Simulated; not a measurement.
System: LaAg.

Space group P4/mmm. The cell comes from a database of computed structures, not from a measurement.

```cif
data_structure
_symmetry_space_group_name_H-M 'P 1'
_symmetry_Int_Tables_number 1
_cell_length_a 3.8080
_cell_length_b 3.8080
_cell_length_c 3.8183
_cell_angle_alpha 90.000
_cell_angle_beta 90.000
_cell_angle_gamma 90.000
_cell_volume 55.37
loop_
_atom_site_label
_atom_site_type_symbol
_atom_site_fract_x
_atom_site_fract_y
_atom_site_fract_z
_atom_site_occupancy
La1 La 0.50000 0.50000 0.50000 1
Ag1 Ag 0.00000 0.00000 0.00000 1
```

Theory: DFT PBE, scalar-relativistic, plane waves, PAW.

Which states lie at the band edges, or at the Fermi level if it is a metal?

Answer. The calculation finds no gap at the Fermi level.
The states at the Fermi level: La 5d (80 %) by Löwdin projection on a minimal orbital set; in space La about 60 % and Ag about 40 %. The two measures disagree here: the projection uses a minimal set of atomic orbitals, while the spatial cells share out diffuse density by volume.

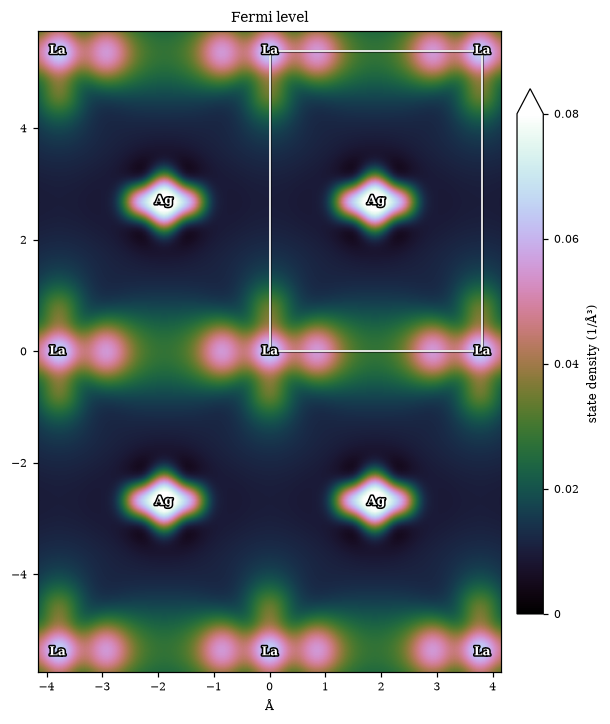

Computed densities of these states (window −0.25 to +0.25 eV about the Fermi level) on the (101) plane of the conventional cell.

The plotted fields are those of the smooth pseudo-waves, so they aren't physical inside the PAW spheres.

Cost: of two timed runs behind this (inputs of 2 atoms), the shorter took 13 s of wall time and the longer 25 s, on one thread of Arm Neoverse N1. Launch command: `dft run input.yaml --threads 1 --pin off --max-ram 2560MiB --backend cpu --events-out ev --progress --plain --runs-dir out`. The hosts were shared, so the times are rough. The program was a development build.
